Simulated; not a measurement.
Pb₂O: single-point calculation (part 2 of 2)

The same run, continued: Pb₂O (slab, 18 atoms in the cell); DFT PBEsol, scalar-relativistic, plane waves, PAW, no spin polarisation; cutoff 420 eV, 7×5×1 k-mesh, Gaussian smearing of 0.1 eV. The structure derives from an entry of the Crystallography Open Database. It belongs to a series of runs on one base structure; here: (1 1 0) slab cut from the bulk.

Geometry of the input (Å; fractional positions):
```
5.3800  0.0000  0.0000
0.0000  7.6085  0.0000
0.0000  0.0000  24.5106
Pb 0.7500  0.0000  0.3060
Pb 0.7500  0.5000  0.3060
Pb 0.2500  0.2500  0.3836
Pb 0.2500  0.7500  0.3836
O  0.0000  0.5000  0.3836
O  0.5000  0.0000  0.3836
Pb 0.7500  0.5000  0.4612
Pb 0.7500  0.0000  0.4612
Pb 0.2500  0.7500  0.5388
Pb 0.2500  0.2500  0.5388
O  0.0000  0.0000  0.5388
O  0.5000  0.5000  0.5388
Pb 0.7500  0.0000  0.6164
Pb 0.7500  0.5000  0.6164
Pb 0.2500  0.2500  0.6940
Pb 0.2500  0.7500  0.6940
O  0.0000  0.5000  0.6940
O  0.5000  0.0000  0.6940
```

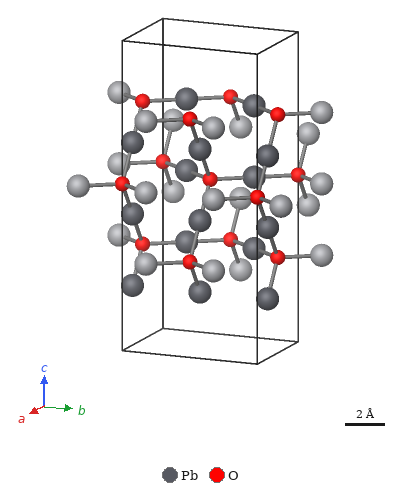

Figure 1. The structure (ball-and-stick view of the cell of the calculation, with the vacuum cut short, seen slightly off an axis; neighbours outside the cell are drawn fainter). An atom can appear more than once, as a periodic image.

**The program's output, continued**
```
SCF iter   1: F=—  HF=-144413.246843 eV  |F-HF|=—  |Δ(HF+E_count)|=         —  Δρ=8.94e-3  dr2=1.44e0  ethr=1.77e-3  p=-0.218 e·Å  D=-3.93e-2 V/Å  ΔV_dip=0.96 eV  dr2_dipole=3.05e-1  V_vac-E_F(+/−)=4.54/3.58 eV  ⟨swp⟩=8.0  Hψ=6888  notcnv=0  defer=8
efield: sawtooth ramp at fractional position 0.9800 (placed from the atoms, in the widest stretch of the axis that holds none; the zero of the levels goes with the place), width 0.0400; the density the first Hamiltonian is built on has a dipole p = -0.218 e·Å; the dipole correction subtracts the counter field D = -3.93e-2 V/Å, which shifts the + side's vacuum level by +0.96 eV against the − side's; the planar-averaged density in the ramp window peaks in size at 1.7e-5 e/Å³
preconditioner: auto → LDOS  [metal: Δε(μ)=0.084 eV  Ē_g=14.502 eV  σ=0.100 eV  W_gap=0.45  n_scr=158 (ndim 8)  ℏωp=16.7 eV  f_vac=0.494  D(μ)=5.33/eV (n_scr^D=16)  β→1.0]
SCF iter   2: F=—  HF=-144413.218751 eV  |F-HF|=—  |Δ(HF+E_count)|=   2.81e-2  Δρ=9.21e-3  dr2=8.13e-1  ethr=7.06e-4  p=-0.120 e·Å  D=-2.16e-2 V/Å  ΔV_dip=0.53 eV  dr2_dipole=3.44e-2  V_vac-E_F(+/−)=4.03/3.50 eV  ⟨swp⟩=2.4  Hψ=3014  notcnv=0  defer=175
SCF iter   3: F=—  HF=-144413.088554 eV  |F-HF|=—  |Δ(HF+E_count)|=   1.30e-1  Δρ=3.09e-3  dr2=1.09e-1  ethr=3.99e-4  p=-0.159 e·Å  D=-2.87e-2 V/Å  ΔV_dip=0.70 eV  dr2_dipole=3.46e-4  V_vac-E_F(+/−)=4.15/3.45 eV  ⟨swp⟩=2.1  Hψ=2604  notcnv=0  defer=175
SCF iter   4: F=—  HF=-144413.072328 eV  |F-HF|=—  |Δ(HF+E_count)|=   1.62e-2  Δρ=3.90e-4  dr2=4.42e-3  ethr=5.34e-5  p=-0.148 e·Å  D=-2.66e-2 V/Å  ΔV_dip=0.65 eV  dr2_dipole=9.35e-5  V_vac-E_F(+/−)=4.13/3.48 eV  ⟨swp⟩=2.0  Hψ=2885  notcnv=0  defer=171
SCF iter   5: F=—  HF=-144413.072361 eV  |F-HF|=—  |Δ(HF+E_count)|=   3.33e-5  Δρ=9.83e-5  dr2=1.63e-4  ethr=2.17e-6  p=-0.146 e·Å  D=-2.64e-2 V/Å  ΔV_dip=0.65 eV  dr2_dipole=2.83e-6  V_vac-E_F(+/−)=4.11/3.46 eV  ⟨swp⟩=2.0  Hψ=1572  notcnv=0  defer=171
SCF iter   6: F=—  HF=-144413.072430 eV  |F-HF|=—  |Δ(HF+E_count)|=   6.85e-5  Δρ=3.63e-5  dr2=2.90e-5  ethr=7.99e-8  p=-0.145 e·Å  D=-2.62e-2 V/Å  ΔV_dip=0.64 eV  dr2_dipole=1.89e-6  V_vac-E_F(+/−)=4.10/3.46 eV  ⟨swp⟩=2.0  Hψ=2459  notcnv=0  defer=171
SCF iter   7: F=—  HF=-144413.072788 eV  |F-HF|=—  |Δ(HF+E_count)|=   3.58e-4  Δρ=9.26e-6  dr2=8.62e-7  ethr=1.42e-8  p=-0.145 e·Å  D=-2.62e-2 V/Å  ΔV_dip=0.64 eV  dr2_dipole=1.77e-8  V_vac-E_F(+/−)=4.10/3.46 eV  ⟨swp⟩=2.1  Hψ=1811  notcnv=0  defer=171
SCF iter   8: F=—  HF=-144413.072790 eV  |F-HF|=—  |Δ(HF+E_count)|=   1.40e-6  Δρ=3.06e-6  dr2=1.45e-7  ethr=4.90e-11  p=-0.145 e·Å  D=-2.62e-2 V/Å  ΔV_dip=0.64 eV  dr2_dipole=1.60e-8  V_vac-E_F(+/−)=4.10/3.46 eV  ⟨swp⟩=20.7  Hψ=15748  notcnv=0
SCF iter   9: F=-144413.072790 eV  HF=-144413.072790 eV  |F-HF|=5.29e-8  |Δ(HF+E_count)|=   1.51e-7  Δρ=8.80e-7  dr2=8.85e-9  ethr=4.90e-11  p=-0.145 e·Å  D=-2.62e-2 V/Å  ΔV_dip=0.64 eV  dr2_dipole=5.29e-11  V_vac-E_F(+/−)=4.10/3.46 eV  ⟨swp⟩=12.2  Hψ=11129  notcnv=0
SCF 1 converged in 9 iterations: F = -144413.072790 eV  dr2 = 8.85e-9
  greatest PAW one-centre occupation: 0.984 electrons in one spin orbital (limit 2), on the Pb atom at site 14 (counted from 0), in its partial waves of l = 2
WARN: The output density's exchange-correlation potential varies sharply where the density is thin. Do not read a vacuum level from v_tot or v_xc, or from such a field of the output density. On a cell that repeats whose density bears no net charge and no dipole along the vacuum's axis use v_es (v_loc + v_h of the components); under efield.dipole_correction with no amplitude use v_es + v_field, which holds any external_charges[].barrier, or the levels of the report's work_function block, which leave it out; under a non-zero efield.amplitude the vacuum is tilted and has no level; on a cell that repeats and bears such a dipole with no correction it is tilted too, and efield.dipole_correction with no amplitude gives each side of its ramp a level where efield: is served; in a cell that repeats whose density bears a net charge (total_charge, or a fill off its count) it is curved and has none; of a slab under crystal.periodic whose density bears no net charge use v_es, which has a level on each side, short of where the two are joined; of another it falls or rises all the way out and has none; of a slab beside external_charges read slab_vacuum_level instead, which it has where they leave it neutral. The grid or the basis barely resolves most such structure, and the values can differ between equally converged runs; as a rule a tighter scf.convergence.dr2_threshold does not remove it. Where the density itself ripples (under the LDA too) a higher basis.ecutwfc lessens it. The files hold the spikes' plane waves up to the density's cutoff. Files: v_tot_of_output_density and the like, and their columns of v_z.tsv (output.write_potential); v_xc_of_output_density and the like, and their columns of v_comp_z.tsv (output.write_potential_components). Measured: with its Gaussian average of σ = 0.25 Å subtracted twice, the exchange-correlation potential is over 0.1 eV at 30 of the grid points where the equally averaged density (valence and model cores) is under 1e-3 e/Å³, and 0.136 eV at the most among them, at an averaged density of 9.1e-8 e/Å³. The input density's (outcome.potential() and, of a run that writes arrays, v_tot and v_xc) is over 0.1 eV, so measured, at 38 points of its own thin density, 0.182 eV at the most. See output.write_potential in the manual, Limitations
SCF converged after 9 iterations
Free energy (F): -144413.072790 eV
Harris-Foulkes:  -144413.072790 eV  (|F-HF|=5.29e-8)
Internal energy: -144413.045726 eV  (E = F + TS)
E sigma→0 (E₀):  -144413.059258 eV
Entropy (-TS):   -0.027064 eV (-1.504 meV/atom)
Fermi energy:    1.764438 eV
Dipole field:    D = -0.026171 V/Å  (p = -0.145106 e·Å, saw-weighted, corrected)
Work function:   Φ+ = 4.1012 eV   Φ− = 3.4598 eV
Levels:          The Fermi level and band energies are counted from a zero that moves with the ramp; work functions are not
--- Per-component energies (eV) ---
  E_band       = -2108.356382
  E_kinetic    = 4487.600951
  E_local      = -125527.628639  (includes V_loc(G=0)·N_el)
  E_nonlocal   = 4520.295792
  E_hartree    = 60387.240016
  E_xc         = -3050.385558
  E_vxc        = -2133.547220  (∫ρ·V_xc dr)
  E_paw        = -123977.672238  (= ΣΔE_a)
  E_vpaw       = -4230.462965  (= ΣTr[D̂ρ^β])
  E_aug_tail   = 0.014710  (compensation charges beyond the density's cutoff)
  E_efield     = 0.001899  (sawtooth field / dipole correction)
  E_vefield    = 0.899831  (∫n·V_field dr)
  E_ewald      = 38746.530214
  E_core_change = 0.957127  (= ΣΔE_core)
  E_smearing   = -0.027064  (= −TS)
  E_closure    = 0.000000  (closes the sum)
  Σ components = -144413.072790   (vs F -144413.072790, Δ=0.00e0)
--- Forces (eV/Å), atoms counted from 1 ---
  atom   1  Pb    -0.28852979     0.00000000     1.27262201
  atom   2  Pb     0.28852979     0.00000000     1.27262201
  atom   3  Pb     0.00000000     0.00000000     0.09355852
  atom   4  Pb     0.00000000     0.00000000     0.09355852
  atom   5  O     -1.03797261     0.00000000    -1.43674735
  atom   6  O      1.03797261     0.00000000    -1.43674735
  atom   7  Pb    -0.16731754     0.00000000     0.27877819
  atom   8  Pb     0.16731754     0.00000000     0.27877819
  atom   9  Pb     0.00000000    -0.00000000    -0.05892003
  atom  10  Pb     0.00000000     0.00000000    -0.05892003
  atom  11  O     -0.08695565     0.00000000    -0.11512234
  atom  12  O      0.08695565     0.00000000    -0.11512234
  atom  13  Pb    -0.29986214     0.00000000     0.18637331
  atom  14  Pb     0.29986214     0.00000000     0.18637331
  atom  15  Pb     0.00000000     0.00000000    -0.58791872
  atom  16  Pb     0.00000000     0.00000000    -0.58791872
  atom  17  O      0.31368899     0.00000000     0.36737639
  atom  18  O     -0.31368899     0.00000000     0.36737639
  max |Σ_I F_I| component: 1.84e-9 eV/Å
--- Band table (eV; the first three rows and the last of 12) ---
  k-point 0: bands = ["-16.9403", "-16.5318", "-16.4916", "-16.1304", "-15.9996", "-15.2492", "-15.2086", "-15.1790", "-15.1718", "-15.1715", "-15.1679", "-15.1356", "-15.1278", "-15.1273", "-15.0978", "-15.0624", "-15.0556", "-15.0424", "-15.0379", "-14.9022", "-14.8689", "-14.8391", "-14.8224", "-14.8095", "-14.7598", "-14.7061", "-14.7009", "-14.6621", "-14.6616", "-14.6607", "-14.6346", "-14.6033", "-14.6009", "-14.5992", "-14.5986", "-14.5971", "-14.5961", "-14.5683", "-14.5586", "-14.5499", "-14.5396", "-14.5349", "-14.5319", "-14.5235", "-14.5179", "-14.5084", "-14.5083", "-14.4801", "-14.4641", "-14.4576", "-14.4568", "-14.4462", "-14.4370", "-14.4365", "-14.4067", "-14.4000", "-14.3942", "-14.3644", "-14.3595", "-14.3376", "-14.3124", "-14.1378", "-13.7572", "-13.7475", "-13.6051", "-13.4132", "-6.8371", "-6.5943", "-6.5583", "-6.4011", "-6.3000", "-5.9039", "-5.8336", "-5.7209", "-5.6762", "-5.6066", "-5.3875", "-5.3677", "-2.3775", "-2.3028", "-2.0434", "-1.9931", "-1.9621", "-1.7799", "-1.6408", "-1.3505", "-1.1180", "-1.0429", "-0.2709", "-0.2689", "-0.0488", "-0.0044", "0.4903", "0.5542", "0.6225", "0.6571", "0.9217", "1.0742", "1.1970", "1.2620", "1.4676", "1.8311", "2.3201", "2.4348", "2.7914", "3.2955", "3.5959", "3.6630", "3.7005", "3.7789", "3.8066", "4.0169", "4.0928", "4.1118", "4.5554", "4.7084", "5.2525", "5.2956", "5.4384", "5.4470", "5.9575", "6.0331", "6.0727"]
  k-point 1: bands = ["-16.9030", "-16.5414", "-16.4900", "-16.0769", "-16.0632", "-15.4136", "-15.1993", "-15.1756", "-15.1714", "-15.1688", "-15.1681", "-15.1395", "-15.1347", "-15.1315", "-15.0909", "-15.0595", "-15.0546", "-15.0436", "-15.0398", "-14.9587", "-14.8610", "-14.8413", "-14.8131", "-14.7924", "-14.6982", "-14.6963", "-14.6805", "-14.6688", "-14.6565", "-14.6553", "-14.6283", "-14.6038", "-14.6034", "-14.5971", "-14.5951", "-14.5867", "-14.5689", "-14.5689", "-14.5622", "-14.5486", "-14.5451", "-14.5398", "-14.5217", "-14.5196", "-14.5144", "-14.5107", "-14.5091", "-14.4859", "-14.4670", "-14.4590", "-14.4569", "-14.4477", "-14.4337", "-14.4197", "-14.4122", "-14.3990", "-14.3901", "-14.3615", "-14.3397", "-14.3311", "-14.2995", "-14.0835", "-13.7918", "-13.7198", "-13.6501", "-13.4415", "-6.7719", "-6.5628", "-6.5540", "-6.4061", "-6.3189", "-6.0426", "-5.7897", "-5.7334", "-5.7111", "-5.6549", "-5.4342", "-5.4132", "-2.3375", "-2.2950", "-2.0823", "-1.9501", "-1.8957", "-1.7818", "-1.5762", "-1.1581", "-1.0461", "-0.9721", "-0.3419", "-0.1811", "0.1034", "0.2334", "0.4304", "0.6087", "0.6726", "0.8029", "0.9138", "1.0168", "1.1516", "1.2836", "1.5330", "1.7291", "2.1261", "2.4395", "2.4776", "2.9841", "3.2562", "3.5823", "3.6003", "3.7213", "3.8458", "4.0344", "4.1031", "4.4229", "4.5967", "4.7842", "5.0914", "5.1316", "5.3815", "5.5258", "5.5605", "5.9554", "6.1169"]
  k-point 2: bands = ["-16.8006", "-16.6634", "-16.3738", "-16.2130", "-15.9223", "-15.6865", "-15.1773", "-15.1703", "-15.1696", "-15.1670", "-15.1625", "-15.1534", "-15.1448", "-15.1403", "-15.0678", "-15.0526", "-15.0510", "-15.0468", "-15.0451", "-15.0234", "-14.8398", "-14.8334", "-14.8223", "-14.8124", "-14.6884", "-14.6779", "-14.6757", "-14.6580", "-14.6453", "-14.6343", "-14.6127", "-14.6092", "-14.5970", "-14.5846", "-14.5729", "-14.5699", "-14.5652", "-14.5623", "-14.5610", "-14.5500", "-14.5485", "-14.5445", "-14.5299", "-14.5269", "-14.5128", "-14.5080", "-14.5005", "-14.4948", "-14.4650", "-14.4601", "-14.4587", "-14.4531", "-14.4288", "-14.4216", "-14.4045", "-14.4000", "-14.3770", "-14.3584", "-14.3476", "-14.3449", "-14.1177", "-13.9414", "-13.9213", "-13.7747", "-13.6262", "-13.5199", "-6.5939", "-6.5350", "-6.5119", "-6.3979", "-6.3863", "-6.2782", "-5.7736", "-5.7707", "-5.7297", "-5.7271", "-5.5127", "-5.4997", "-2.3027", "-2.2896", "-1.9988", "-1.9424", "-1.8486", "-1.8036", "-1.3302", "-1.1151", "-0.8412", "-0.5340", "-0.5081", "0.0501", "0.0913", "0.4326", "0.5853", "0.6778", "0.6884", "0.8405", "1.0059", "1.0378", "1.2432", "1.2598", "1.4348", "1.7008", "1.8577", "2.1460", "2.3960", "2.8604", "2.9323", "3.2831", "3.5540", "3.7632", "3.8252", "3.9485", "4.0447", "4.0866", "4.1313", "4.6666", "4.7541", "5.0349", "5.3374", "5.4119", "5.7770", "5.7929", "6.0689"]
  k-point 11: bands = ["-16.7970", "-16.6660", "-16.3679", "-16.2195", "-15.9185", "-15.6915", "-15.1767", "-15.1676", "-15.1670", "-15.1656", "-15.1625", "-15.1542", "-15.1434", "-15.1410", "-15.0627", "-15.0514", "-15.0506", "-15.0457", "-15.0438", "-15.0398", "-14.8363", "-14.8327", "-14.8216", "-14.8097", "-14.6695", "-14.6683", "-14.6647", "-14.6570", "-14.6340", "-14.6331", "-14.6279", "-14.6198", "-14.6086", "-14.5863", "-14.5843", "-14.5718", "-14.5615", "-14.5577", "-14.5548", "-14.5510", "-14.5487", "-14.5432", "-14.5412", "-14.5284", "-14.5225", "-14.5134", "-14.5072", "-14.4910", "-14.4790", "-14.4725", "-14.4671", "-14.4632", "-14.4236", "-14.4216", "-14.4065", "-14.4054", "-14.3819", "-14.3619", "-14.3527", "-14.3496", "-14.1284", "-13.9381", "-13.9121", "-13.7323", "-13.5661", "-13.3941", "-6.7830", "-6.7488", "-6.5668", "-6.5375", "-6.4384", "-6.3808", "-6.1756", "-5.9675", "-5.6504", "-5.2943", "-5.1471", "-4.6782", "-2.4217", "-2.4019", "-2.2538", "-2.0993", "-1.9921", "-1.8970", "-1.5722", "-1.3253", "-1.1645", "-1.0447", "-0.7052", "-0.4073", "-0.0027", "0.1710", "0.5130", "0.5326", "0.8949", "0.9270", "1.2435", "1.2582", "1.3293", "1.3853", "1.6520", "1.6773", "2.1279", "2.2476", "2.4342", "2.5877", "3.0306", "3.3063", "3.4833", "3.6024", "3.8524", "3.9919", "4.1183", "4.3198", "4.6979", "4.8033", "4.9552", "5.1512", "5.2685", "5.6088", "5.8437", "5.8470", "5.9634"]
```

**Results in brief**

- outcome: converged
- electrons treated: 204
- free energy: −144413.0728 eV
- work function, top face: 4.10 eV
- work function, bottom face: 3.46 eV
- Fermi energy: 1.764 eV
- gap on the k-point mesh: none (metallic)
- work function (upper face): 4.10 eV
- largest force (length of the vector): 1.772 eV/Å
- hardware: 4 threads of Arm Neoverse V2, 24 GiB of memory available, shared host
- wall time: 72 s (CPU time 4.7 min)
- peak memory: 2.9 GiB

Warnings of the run: the exchange-correlation potential is rough where the density is thin. Spin–orbit coupling is left out, which matters for Pb.
